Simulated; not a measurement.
# Run report: TiO$_{2}$, geometry relaxation (part 3 of 3)

Continued. System: TiO$_{2}$ (slab, 18 atoms in the cell). Method: DFT PBE+D3(BJ), scalar-relativistic, plane waves, PAW, no spin polarisation; cutoff 420 eV, 8×5×1 k-mesh, Gaussian smearing of 0.05 eV. The structure derives from an entry of the Crystallography Open Database. The input holds or restrains some coordinates.

Geometry of the input (Å; fractional positions):
```
3.7874  0.0000  0.0000
-1.8937  5.1467  0.0000
0.0000  0.0000  26.3895
O  0.3153  0.6306  0.3221
Ti 0.1354  0.2708  0.3499
O  0.5992  0.1983  0.3555
O  0.9554  0.9109  0.3776
Ti 0.4192  0.8384  0.3832
O  0.2393  0.4786  0.4110
O  0.4507  0.9014  0.4555
Ti 0.2708  0.5415  0.4833
O  0.7345  0.4691  0.4889
O  0.0908  0.1817  0.5111
Ti 0.5546  0.1092  0.5167
O  0.3747  0.7493  0.5445
O  0.5861  0.1721  0.5890
Ti 0.4061  0.8123  0.6168
O  0.8699  0.7398  0.6224
O  0.2262  0.4524  0.6445
Ti 0.6900  0.3800  0.6501
O  0.5101  0.0201  0.6779
```

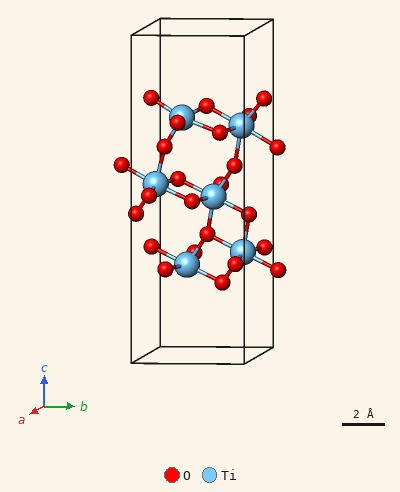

*The geometry at step 6 of the log (ball-and-stick view of the cell of the calculation, with the vacuum cut short, seen slightly off an axis; bonded neighbours outside the cell are drawn too).*

**Output, continued**
```
  k-point 2: bands = ["-58.0512", "-57.6880", "-57.5853", "-57.5235", "-57.4896", "-57.3852", "-34.4220", "-34.2769", "-34.2091", "-34.0776", "-34.0082", "-33.9655", "-33.9169", "-33.9012", "-33.8442", "-33.7880", "-33.7868", "-33.7749", "-33.7748", "-33.7547", "-33.7532", "-33.6924", "-33.6193", "-33.5548", "-18.6848", "-18.4512", "-18.2688", "-18.1550", "-17.9511", "-17.9190", "-17.7613", "-17.5981", "-17.5726", "-17.3671", "-17.0621", "-16.4806", "-5.8255", "-5.6364", "-5.2268", "-5.1835", "-5.1314", "-5.0125", "-4.9698", "-4.8705", "-4.8468", "-4.7280", "-4.6354", "-4.4451", "-4.1142", "-3.8070", "-3.6908", "-3.5632", "-3.5343", "-3.3957", "-3.2038", "-3.1547", "-2.9976", "-2.8076", "-2.7394", "-2.6091", "-2.4796", "-2.4322", "-2.4286", "-2.2753", "-2.2401", "-2.1720", "-2.0992", "-1.9623", "-1.9137", "-1.7793", "-1.6459", "-1.5547", "0.8663", "1.4328", "1.4930", "1.5982", "1.9130", "1.9198", "1.9747", "2.1741", "2.2657", "2.3760", "2.4230", "2.4368", "2.5308", "2.7592", "2.8156", "2.8922", "2.9372", "3.1621"]
  k-point 20: bands = ["-58.0491", "-57.6862", "-57.5831", "-57.5227", "-57.4876", "-57.3819", "-34.4217", "-34.3765", "-34.2242", "-34.1098", "-34.0447", "-34.0245", "-33.9716", "-33.9240", "-33.8723", "-33.8438", "-33.8157", "-33.7885", "-33.7783", "-33.7656", "-33.7411", "-33.6857", "-33.6155", "-33.5567", "-18.3623", "-18.0944", "-17.8201", "-17.7227", "-17.5547", "-17.4758", "-17.4055", "-17.3648", "-17.3460", "-17.1887", "-16.9227", "-16.4279", "-5.9664", "-5.7997", "-5.6814", "-5.6189", "-5.5818", "-5.4797", "-5.3597", "-5.3331", "-5.1616", "-5.1045", "-4.9978", "-4.8387", "-4.6749", "-4.5483", "-4.4653", "-4.3355", "-4.1501", "-4.0116", "-3.9018", "-3.8006", "-3.6950", "-3.5206", "-3.4246", "-3.3213", "-3.1423", "-2.9752", "-2.7103", "-2.6838", "-2.3879", "-2.1269", "-2.0444", "-1.8318", "-1.7035", "-1.6202", "-1.4201", "-1.2655", "1.4797", "1.7899", "1.8882", "1.9642", "2.1233", "2.2077", "2.2467", "2.3087", "2.3490", "2.4470", "2.5385", "2.6669", "2.7735", "2.8298", "3.0140", "3.1475", "3.2741", "3.4488"]
--- Relaxed structure (9 steps of the walk, 7 accepted, 0 SCFs on fresh bases) ---
  F+E_penalty+E_count = -21833.69268156 eV   max|allowed force component| = 9.801e-3 eV/Å
  atoms:
    - { symbol: O, position: [0.31530750049999995, 0.6306150010000001, 0.32209752330000013] }
    - { symbol: Ti, position: [0.1353786622, 0.2707573244, 0.3498686605000001] }
    - { symbol: O, position: [0.5991521660500001, 0.19830433210000004, 0.35546004320000013] }
    - { symbol: O, position: [0.9554498239, 0.9108996478000001, 0.3776397977000001] }
    - { symbol: Ti, position: [0.41922332775, 0.8384466555000001, 0.3832311804000001] }
    - { symbol: O, position: [0.23929448945000004, 0.4785889789000001, 0.4110023176000001] }
    - { symbol: O, position: [0.4506861626500001, 0.9013723253000001, 0.4555476029000002] }
    - { symbol: Ti, position: [0.27075732434999994, 0.5415146487, 0.4833187401000001] }
    - { symbol: O, position: [0.7345308282, 0.4690616564, 0.4889101228000001] }
    - { symbol: O, position: [0.09059984227216582, 0.1811997674651279, 0.5105037720605066] }
    - { symbol: Ti, position: [0.5495655891830883, 0.09913132511674509, 0.5152935323791542] }
    - { symbol: O, position: [0.3784049213765048, 0.7568116817791014, 0.5454376297387018] }
    - { symbol: O, position: [0.5970841980825483, 0.19416713559210055, 0.5876786751688343] }
    - { symbol: Ti, position: [0.4141978764430164, 0.8283993109090849, 0.6230095233392823] }
    - { symbol: O, position: [0.8775378709602917, 0.7550788054389673, 0.6236347456691147] }
    - { symbol: O, position: [0.2368696047910526, 0.4737421445125249, 0.6539056326630412] }
    - { symbol: Ti, position: [0.6856549518706729, 0.3713120286116424, 0.6455870911146195] }
    - { symbol: O, position: [0.5290361511023546, 0.05807709333231523, 0.6776798615339779] }
```

**Trajectory as extended XYZ (Å, eV, eV/Å), 6 of the 9 frames kept, from step=1 to step=9**
```
18
Lattice="3.7874 0.0000 0.0000 -1.8937 5.1467 0.0000 0.0000 0.0000 26.3895" Properties=species:S:1:pos:R:3:forces:R:3 step=1 energy=-21832.88253
O     0.0000    3.2456    8.5000    0.0000  -1.8682   1.0100
Ti    0.0000    1.3935    9.2329    0.0000   3.7725   1.6836
O     1.8937    1.0206    9.3804    0.0000   0.3088  -1.1019
O     1.8937    4.6882    9.9657    0.0000   0.4079  -0.1347
Ti    0.0000    4.3153   10.1133    0.0000  -1.4802  -1.6357
O     0.0000    2.4632   10.8462    0.0000  -1.0818  -0.3742
O     0.0000    4.6391   12.0217    0.0000  -0.0448   0.3182
Ti    0.0000    2.7870   12.7546    0.0000   0.1879   0.2868
O     1.8937    2.4141   12.9021    0.0000  -0.0154  -0.0146
O     0.0000    0.9349   13.4874    0.0000   0.0154   0.0146
Ti    1.8937    0.5620   13.6350    0.0000  -0.1879  -0.2868
O     0.0000    3.8567   14.3678    0.0000   0.0448  -0.3182
O     1.8937    0.8859   15.5434    0.0000   1.0818   0.3742
Ti    0.0000    4.1806   16.2762    0.0000   1.4802   1.6357
O     1.8937    3.8077   16.4238    0.0000  -0.4079   0.1347
O     0.0000    2.3285   17.0091    0.0000  -0.3088   1.1019
Ti    1.8937    1.9556   17.1567    0.0000  -3.7725  -1.6835
O     1.8937    0.1035   17.8895    0.0000   1.8682  -1.0100
18
Lattice="3.7874 0.0000 0.0000 -1.8937 5.1467 0.0000 0.0000 0.0000 26.3895" Properties=species:S:1:pos:R:3:forces:R:3 step=3 energy=-21833.62198
O     0.0000    3.2456    8.5000    0.0000  -1.8375   1.0180
Ti    0.0000    1.3935    9.2329    0.0000   3.8076   1.7204
O     1.8937    1.0206    9.3804    0.0000   0.2984  -1.0992
O     1.8937    4.6882    9.9657    0.0000   0.3988  -0.1127
Ti    0.0000    4.3153   10.1133    0.0000  -1.5618  -1.7606
O     0.0000    2.4632   10.8462    0.0000  -1.0620  -0.5200
O     0.0000    4.6391   12.0217    0.0000  -0.1460  -0.0326
Ti    0.0000    2.7870   12.7546    0.0000   0.1421   0.9128
O     1.8937    2.4141   12.9021    0.0000   0.0259  -0.1031
O     0.0000    0.9284   13.4575    0.0000  -0.0022   0.0391
Ti    1.8937    0.5389   13.5937    0.0000  -0.3354  -0.1765
O     0.0000    3.8562   14.3848    0.0000   0.1589  -0.1379
O     1.8937    0.9224   15.4943    0.0000   0.0530  -0.5639
Ti    0.0000    4.2280   16.3825    0.0000  -0.6355   0.3616
O     1.8937    3.8031   16.4729    0.0000   0.4991  -0.2321
O     0.0000    2.3613   17.2384    0.0000   0.2242  -0.1620
Ti    1.8937    1.8504   17.0204    0.0000   0.8765   0.0937
O     1.8937    0.2746   17.8257    0.0000  -0.9061   0.7572
18
Lattice="3.7874 0.0000 0.0000 -1.8937 5.1467 0.0000 0.0000 0.0000 26.3895" Properties=species:S:1:pos:R:3:forces:R:3 step=4 energy=-21833.59790 accepted=F
O     0.0000    3.2456    8.5000    0.0000  -1.8334   1.0177
Ti    0.0000    1.3935    9.2329    0.0000   3.8064   1.7314
O     1.8937    1.0206    9.3804    0.0000   0.2956  -1.1017
O     1.8937    4.6882    9.9657    0.0000   0.3999  -0.1132
Ti    0.0000    4.3153   10.1133    0.0000  -1.5702  -1.7679
O     0.0000    2.4632   10.8462    0.0000  -1.0470  -0.5030
O     0.0000    4.6391   12.0217    0.0000  -0.0692  -0.0189
Ti    0.0000    2.7870   12.7546    0.0000  -0.0907   0.7118
O     1.8937    2.4141   12.9021    0.0000   0.0171  -0.0467
O     0.0000    0.9233   13.4642    0.0000  -0.0101   0.1566
Ti    1.8937    0.5073   13.6144    0.0000  -0.1393  -0.8269
O     0.0000    3.8808   14.3693    0.0000   0.1295   0.8993
O     1.8937    0.9981   15.5003    0.0000   0.2220   1.4360
Ti    0.0000    4.2024   16.5084    0.0000   0.3423  -1.3280
O     1.8937    3.8907   16.4635    0.0000  -0.3637   0.2524
O     0.0000    2.4222   17.2740    0.0000  -0.3423   0.2684
Ti    1.8937    1.8578   17.0670    0.0000   0.1435  -0.9697
O     1.8937    0.2617   17.9183    0.0000   0.1066   0.2026
18
Lattice="3.7874 0.0000 0.0000 -1.8937 5.1467 0.0000 0.0000 0.0000 26.3895" Properties=species:S:1:pos:R:3:forces:R:3 step=6 energy=-21833.69121
O     0.0000    3.2456    8.5000    0.0000  -1.8333   1.0189
Ti    0.0000    1.3935    9.2329    0.0000   3.8102   1.7305
O     1.8937    1.0206    9.3804    0.0000   0.2955  -1.0999
O     1.8937    4.6882    9.9657    0.0000   0.3990  -0.1103
Ti    0.0000    4.3153   10.1133    0.0000  -1.5780  -1.7831
O     0.0000    2.4632   10.8462    0.0000  -1.0464  -0.5048
O     0.0000    4.6391   12.0217    0.0000  -0.1519  -0.1611
Ti    0.0000    2.7870   12.7546    0.0000  -0.0153   0.9956
O     1.8937    2.4141   12.9021    0.0000   0.1132  -0.1259
O     0.0000    0.9286   13.4660    0.0000   0.0350   0.0017
Ti    1.8937    0.5178   13.5938    0.0000  -0.0998  -0.0037
O     0.0000    3.8864   14.3878    0.0000   0.0396   0.0200
O     1.8937    0.9857   15.5012    0.0000   0.0202   0.0385
Ti    0.0000    4.2425   16.4292    0.0000   0.0628  -0.0048
O     1.8937    3.8764   16.4538    0.0000  -0.0451   0.0013
O     0.0000    2.4239   17.2445    0.0000  -0.0285   0.0170
Ti    1.8937    1.8911   17.0334    0.0000   0.0322  -0.0159
O     1.8937    0.2841   17.8778    0.0000  -0.0103  -0.0140
18
Lattice="3.7874 0.0000 0.0000 -1.8937 5.1467 0.0000 0.0000 0.0000 26.3895" Properties=species:S:1:pos:R:3:forces:R:3 step=7 energy=-21833.69192
O     0.0000    3.2456    8.5000    0.0000  -1.8310   1.0196
Ti    0.0000    1.3935    9.2329    0.0000   3.8118   1.7352
O     1.8937    1.0206    9.3804    0.0000   0.2940  -1.1004
O     1.8937    4.6882    9.9657    0.0000   0.3987  -0.1088
Ti    0.0000    4.3153   10.1133    0.0000  -1.5852  -1.7934
O     0.0000    2.4632   10.8462    0.0000  -1.0420  -0.4994
O     0.0000    4.6391   12.0217    0.0000  -0.1252  -0.1700
Ti    0.0000    2.7870   12.7546    0.0000  -0.0729   1.0309
O     1.8937    2.4141   12.9021    0.0000   0.1478  -0.1258
O     0.0000    0.9342   13.4735    0.0000  -0.0113   0.0051
Ti    1.8937    0.5073   13.5969    0.0000   0.0295   0.0564
O     0.0000    3.8974   14.3922    0.0000  -0.0106   0.0165
O     1.8937    0.9979   15.5147    0.0000  -0.0304  -0.0521
Ti    0.0000    4.2697   16.4477    0.0000  -0.0761   0.0218
O     1.8937    3.8828   16.4601    0.0000   0.0374  -0.0023
O     0.0000    2.4361   17.2635    0.0000   0.0442  -0.0283
Ti    1.8937    1.9121   17.0398    0.0000   0.0382   0.0481
O     1.8937    0.2997   17.8923    0.0000  -0.0171  -0.0530
18
Lattice="3.7874 0.0000 0.0000 -1.8937 5.1467 0.0000 0.0000 0.0000 26.3895" Properties=species:S:1:pos:R:3:forces:R:3 step=9 energy=-21833.69268
O     0.0000    3.2456    8.5000    0.0000  -1.8332   1.0192
Ti    0.0000    1.3935    9.2329    0.0000   3.8090   1.7325
O     1.8937    1.0206    9.3804    0.0000   0.2949  -1.1006
O     1.8937    4.6882    9.9657    0.0000   0.3995  -0.1106
Ti    0.0000    4.3153   10.1133    0.0000  -1.5798  -1.7827
O     0.0000    2.4632   10.8462    0.0000  -1.0443  -0.4901
O     0.0000    4.6391   12.0217    0.0000  -0.1380  -0.1446
Ti    0.0000    2.7870   12.7546    0.0000  -0.0542   1.0053
O     1.8937    2.4141   12.9021    0.0000   0.1436  -0.1239
O     0.0000    0.9326   13.4720    0.0000   0.0043   0.0012
Ti    1.8937    0.5102   13.5984    0.0000  -0.0048   0.0053
O     0.0000    3.8951   14.3938    0.0000   0.0008  -0.0098
O     1.8937    0.9993   15.5086    0.0000   0.0025   0.0048
Ti    0.0000    4.2636   16.4409    0.0000  -0.0042  -0.0070
O     1.8937    3.8862   16.4574    0.0000  -0.0018   0.0041
O     0.0000    2.4382   17.2563    0.0000  -0.0006  -0.0002
Ti    1.8937    1.9110   17.0367    0.0000   0.0018  -0.0080
O     1.8937    0.2989   17.8836    0.0000   0.0048   0.0051
```

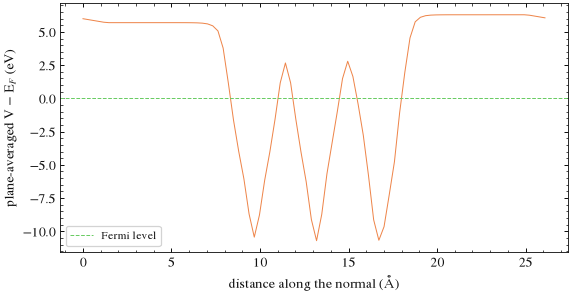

*Plane average of the electrostatic potential energy of an electron across the cell, from the Fermi level.*

The vacuum level lies 6.29 eV above the Fermi level on the upper side and 5.70 eV on the lower.

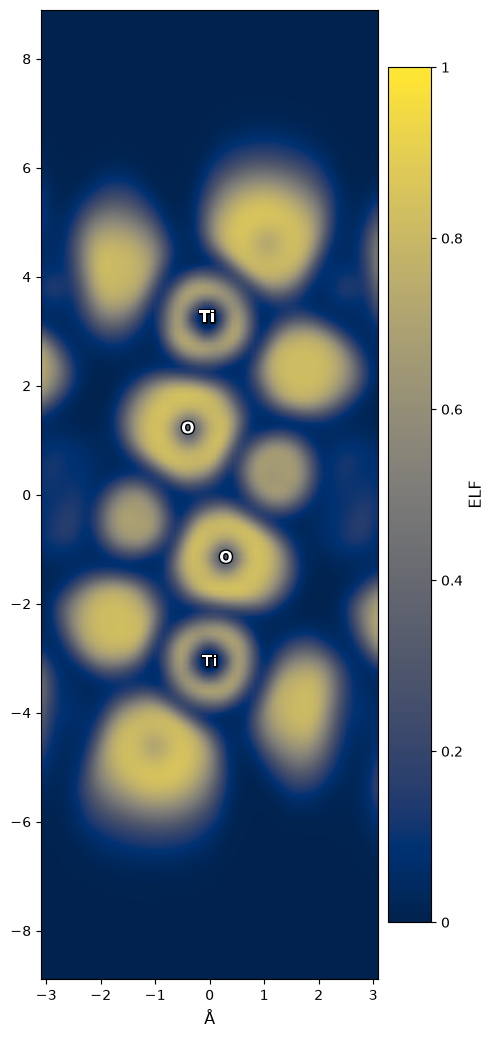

*Electron localisation function on the (100) plane of the calculation cell, a cut from vacuum to vacuum.*

The plane passes through Ti and O nuclei. Ti–O (1.94 Å): the ELF is about 0.20 at the midpoint. The strong features right at Ti lie inside the PAW spheres (semicore, d or f shells) and say nothing about bonding. The plotted fields are those of the smooth pseudo-waves, so they aren't physical inside the PAW spheres.

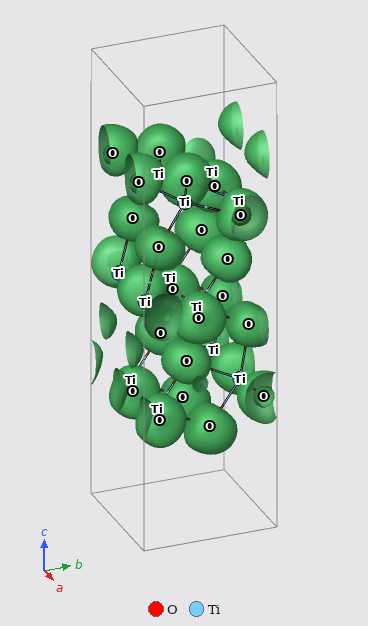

*Isosurface of the electron localisation function at 0.7 (green), seen slightly off an axis. Core shells and regions of very low density are left out. Sticks mark near contacts.*

Counts are for one cell; the picture repeats the cell along the surface. Along the contacts the grid gives the following. Ti–O (1.78 Å): the ELF is about 0.30 at the midpoint. Ti–Ti (2.86 Å): the ELF is about 0.15 at the midpoint.

**Summary**

```json
{"quantity": "outcome", "value": "converged under the restraints of the input"}
{"quantity": "electrons treated", "value": "144"}
{"quantity": "free energy", "value": "−21833.6927 eV"}
{"quantity": "vacuum level above the Fermi level, top face", "value": "6.29 eV"}
{"quantity": "vacuum level above the Fermi level, bottom face", "value": "5.70 eV"}
{"quantity": "Fermi energy", "value": "−0.231 eV"}
{"quantity": "gap on the k-point mesh", "value": "2.00 eV"}
{"quantity": "final volume", "value": "514.40 Å³"}
{"quantity": "vacuum level above the Fermi level (upper face)", "value": "6.29 eV"}
{"quantity": "largest force (length of the vector) at the end, held atoms and coordinates included", "value": "4.184 eV/Å"}
{"quantity": "hardware", "value": "8 threads of Intel Xeon @ 2.50GHz (Skylake/Cascade Lake), 32 GiB of memory available, shared host"}
{"quantity": "wall time", "value": "3.3 min (CPU time 24 min)"}
{"quantity": "peak memory", "value": "2.4 GiB"}
```

**Notes**

The program warns: the k-point mesh lowers the symmetry that the run can use; the exchange-correlation potential is rough where the density is thin.
